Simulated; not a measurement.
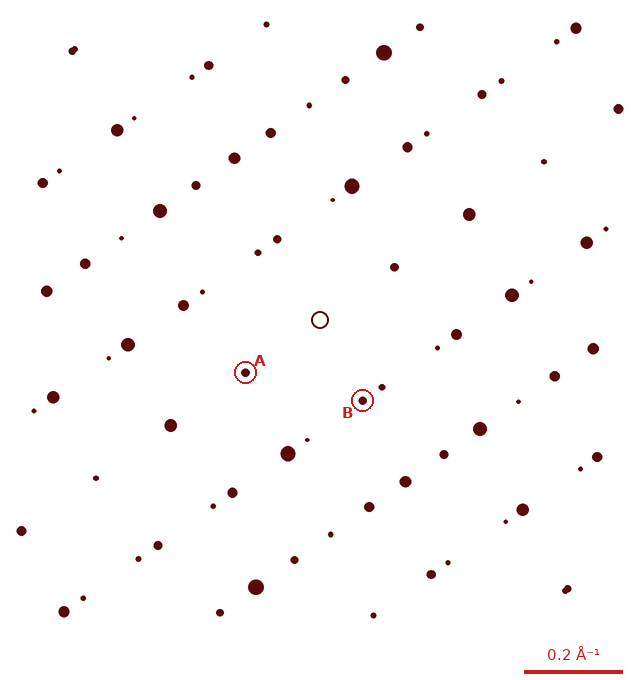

The pattern is a kinematic simulation for 100 kV electrons (no multiple scattering; isotropic B = 0.5 Å²). Two individuals of a reflection twin are superposed (a geometric construction: whether this twin forms is not tested; the second individual is smaller and so fainter). Crystal: BaAg2SnS4, space group I222 (No. 23), a = 6.823 Å, b = 7.095 Å, c = 8.081 Å, zone axis [100]. Structure: the end point of a relaxation (final pressure about 2.4 GPa) with DFT, PAW plane waves, pbe.

In the first individual spot A is 0 -1 1 and spot B is 0 -1 -1.

Q: Find the twin plane.

A: (01-1). The spot positions of the combined pattern are mirror-symmetric about the row through 0 1 -1 (d = 5.332 Å), which both individuals share, while a single individual has only symmetry 2mm without that mirror line. Friedel's law adds a mirror line at right angles, along which no low-index reflection lies.

Q: Which other reflections coincide?

A: Within the frame only the reflections of the common row coincide.

Timing: the run behind this (8 atoms in its input) took 61 s of wall time on 2 threads of Intel Xeon 6975P-C (Granite Rapids). Launch command: `dft run input.yaml --threads 2 --pin off --max-ram 3584MiB --backend cpu --events-out ev --progress --plain --runs-dir out`. The host was shared, and the program was a development build.
